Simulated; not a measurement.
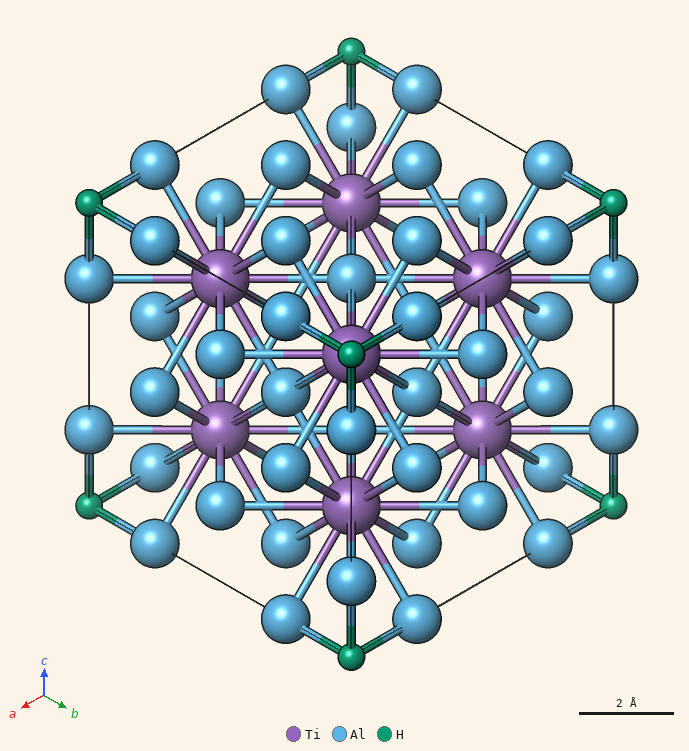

The crystal in a ball-and-stick representation, seen along [111]. Atoms at the boundary of the conventional unit cell (the box) are drawn once for each face, edge or corner they touch.

Cell constants: a = 7.96 Å, b = 7.96 Å, c = 7.96 Å, α = 90.00°, β = 90.00°, γ = 90.00°.

Bonding distances used: Al–H up to 2.08 Å, Al–Ti up to 3.24 Å (cut-off distances).

The composition is Ti₄Al₁₂H.

What lattice type does the structure have?

Body-centred cubic.

How many neighbours does Ti have, and of what kind?

Twelve Al in a cuboctahedral arrangement at about 2.8 Å.

Give the coordination environment of H.

Each H has six Al in an octahedral arrangement at about 2.0 Å.

How do the bonded atoms link up through the crystal?

The bonds build a three-dimensional framework.

Provenance: a structure listed in the Materials Project, repeated into a supercell with a point defect put in. Later steps of the study changed the cell or its atoms. The atoms were relaxed in a fixed cell with DFT PBE, scalar-relativistic, plane waves, PAW.

The PBE relaxation behind this (17 atoms in its input) needed 11 s on 4 threads of AMD EPYC 9R45 (Zen 5), with a peak memory of 0.99 GiB. Launch command: `dft run input.yaml --threads 4 --pin off --max-ram 10240MiB --backend cpu --events-out ev --progress --plain --runs-dir out`. The host was shared, and the program was a development build.
